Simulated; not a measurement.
SiC

The calculation's input:

```
crystal:
  lattice:
    - [3.07569415, 0.0, 0.0]
    - [-1.53784707, 2.66362927, 0.0]
    - [0.0, 0.0, 10.07064648]
  atoms:
    - { symbol: Si, position: [0.66666667, 0.33333333, 0.93784198] }
    - { symbol: Si, position: [0.33333333, 0.66666667, 0.43784198] }
    - { symbol: Si, position: [0.0, 0.0, 0.68789438] }
    - { symbol: Si, position: [0.0, 0.0, 0.18789438] }
    - { symbol: C, position: [0.66666667, 0.33333333, 0.74980259] }
    - { symbol: C, position: [0.33333333, 0.66666667, 0.24980259] }
    - { symbol: C, position: [0.0, 0.0, 0.50046005] }
    - { symbol: C, position: [0.0, 0.0, 0.00046005] }
basis:
  ecutwfc: 420
kpoints:
  mp_grid: { grid: [12, 12, 4] }
hamiltonian:
  xc: pbe
scf:
  occupations: { method: gaussian, width: 0.02 }
output:
  forces: true
  stress: true
  eigenvalues: true
  write_density: true
  write_potential: true
  elf: true
  volumetric_format: npy
relax:
  adjacent_minimum: "off"
  f_tol: 0.005
  max_steps: 80
  cell: { stress_tol: 0.05 }
```

Command:

```sh
dft run input.yaml --threads 4 --pin off --max-ram 8192MiB --backend cpu --events-out ev --progress --plain --runs-dir out
```

Below, planes, directions and counts refer to the conventional cell (a = 3.09 Å, b = 3.09 Å, c = 10.13 Å, α = 90.00°, β = 90.00°, γ = 120.00°).

The fields are those of the relaxed geometry.

Space group P6₃mc; a cell that goes back to a database of computed crystals (as listed there, or changed since), not necessarily the ambient phase.

Computed with DFT PBE, scalar-relativistic, plane waves, PAW.

What will maps of the valence pseudo-density and electron localisation function show?

Answer. Si–C (1.90 Å): ρ is about 0.86 e/Å³ halfway; the ELF peaks at about 0.95 between the atoms (localised, covalent bonding).

Does the calculation give a band gap?

Answer. It is gapped, with a Kohn–Sham gap of 2.2 eV on the k-point mesh (the band edges may lie off the mesh, which would make the gap smaller).

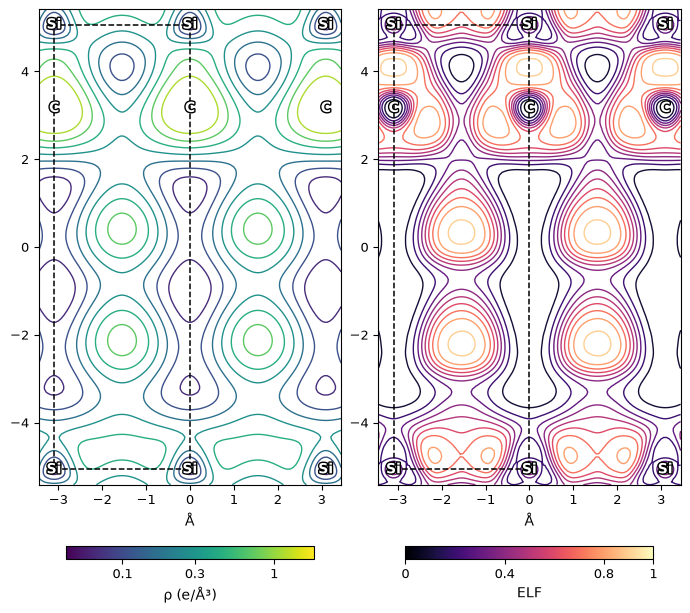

Computed valence pseudo-density and electron localisation function on the (100) plane of the conventional cell, in this order. Atoms just off the plane (Si, 0.9 Å away and C, 0.9 Å away) can leave unmarked features too.

Core electrons are frozen (PAW), and the valence fields are smoothed inside the atomic spheres.

Timing: the PBE cell relaxation behind this (8 atoms in its input) took 12 s (wall time) on 4 threads of Intel Xeon 6975P-C (Granite Rapids), with a peak memory of 0.49 GiB. The host was shared with other jobs. The program was a development build.
